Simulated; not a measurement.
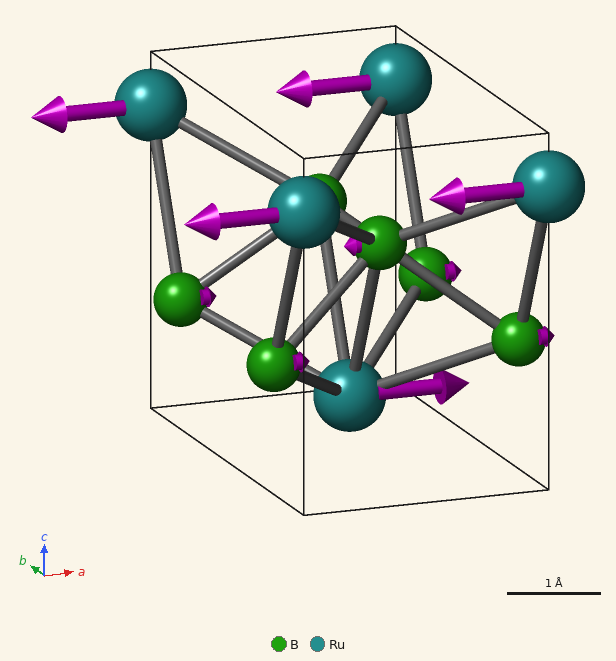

One vibrational mode of crystalline B2Ru at the zone centre. Displacements are drawn as purple arrows; their common scale and sign are arbitrary. A ball-and-stick model of the cell of the calculation, seen slightly off an axis.

Level of theory: DFT LDA, scalar-relativistic, plane waves, PAW. Set-up: plane-wave cutoff 420 eV; k-point mesh 12 × 8 × 10; occupations fermi dirac; smearing width 0.15 eV; no spin polarisation.

The frequencies depend somewhat on the k-mesh and the smearing.

> Give the symmetry, activity and frequency of this mode.

This is the B₂g mode at 142 cm⁻¹, the lowest optical level, Raman-active by symmetry. All motion is along a; atoms of one kind move against one another, with no net shift of any sublattice; the kinetic energy is shared as Ru 99 %, B 1 %.

The LDA phonon run behind this took 2.1 min of wall time on 2 threads of Intel Xeon Platinum 8259CL (Skylake/Cascade Lake), with a peak memory of 1.6 GiB. The host was shared with other jobs. The program was a development build.
